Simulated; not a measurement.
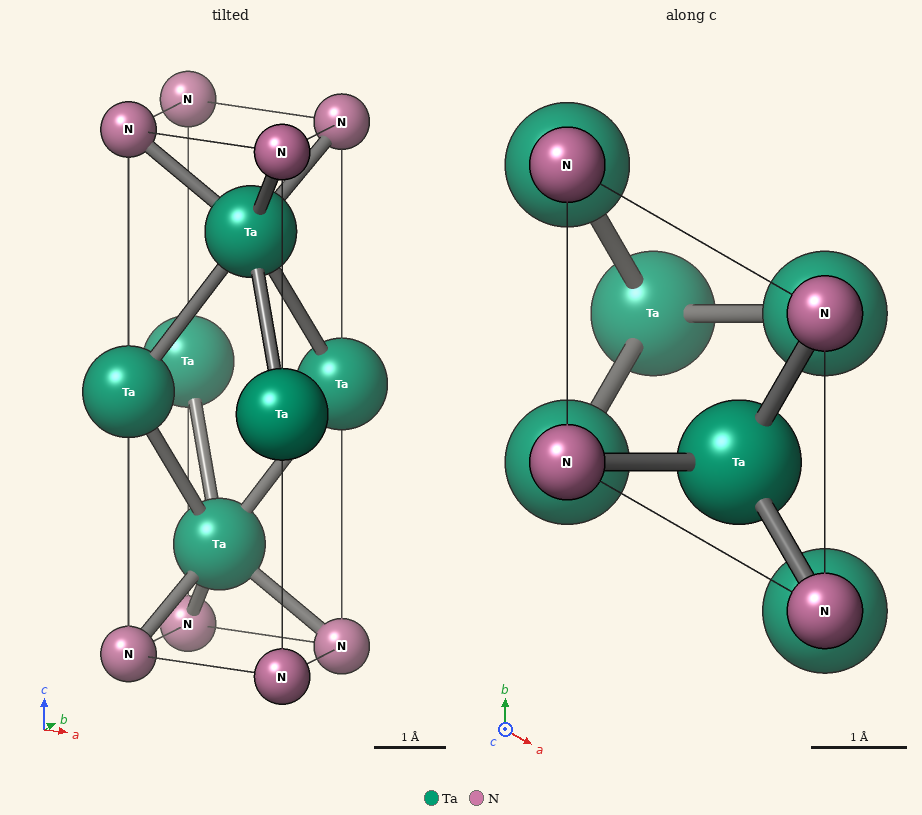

Ball-and-stick drawing of the structure, looking slightly off an axis and along the c axis. Thin lines show the conventional unit cell, with boundary atoms drawn in all their periodic places.

The compound is Ta3N. Space group P-3m1 (No. 164), lattice primitive hexagonal. Counting shared atoms by their share gives 3 Ta, 1 N, or 4 atoms. Counting atoms within bonding range gives coordination numbers of Ta 6 and N 6. Some metal-metal contacts may not be counted.

The cell started as a structure listed in the Materials Project. The cell was then strained or its atoms displaced on purpose. It was the input of a calculation with the program.

At this level of theory the cell isn't at rest (stretched, at -22 GPa and forces up to 1.9 eV/Å), so its distances can differ from those at equilibrium, the more so the softer the solid.

The PBEsol single point behind this (4 atoms in its input) took 14 s (wall time) on one thread (processor not recorded). Command: `dft run input.yaml --threads 1 --pin off --max-ram 1331MiB --backend cpu --events-out ev --progress --plain --runs-dir out`. The program was a development build.
